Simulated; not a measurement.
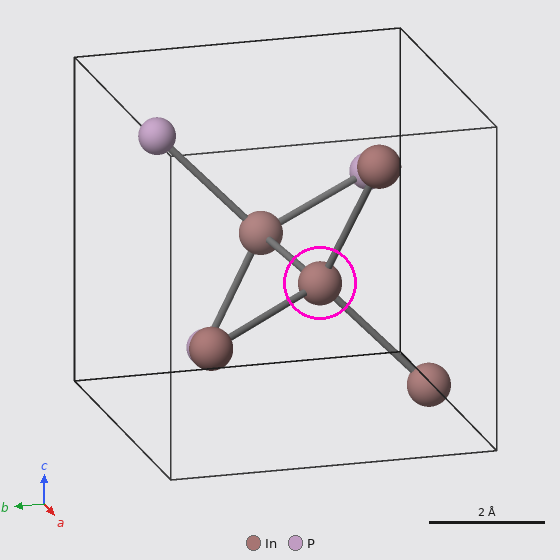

Ball-and-stick representation of a periodic structure, projected from a general direction. Thin lines show the supercell, with boundary atoms drawn in all their periodic places. The host is InP, in a cell of 8 sites, and the cell carries a charge of -1. A ring marks the defect's site.

Describe the defect.

Answer. Indium on a phosphorus site (an antisite). It is bonded to four In in a tetrahedral arrangement at about 2.7 Å.

Method: DFT PBE, scalar-relativistic, plane waves, PAW; a 420 eV plane-wave basis, a 3×3×3 grid in reciprocal space, Gaussian smearing of 0.02 eV, collinear spins.

Does the defect carry a magnetic moment?

Answer. Yes, a net moment of 0.9 μB per cell in this solution, though bands are partly filled on the k-mesh, so it needn't be a moment of the defect.

The atoms were relaxed in the host's cell with DFT PBE, scalar-relativistic, plane waves, PAW.

Time and hardware: the PBE relaxation behind this (8 atoms in its input) took 26 s of wall time on 4 threads of Intel Xeon at 2.5 GHz (Skylake/Cascade Lake), with a peak memory of 0.59 GiB. The machine was shared, so the time is rough. The program was a development build.
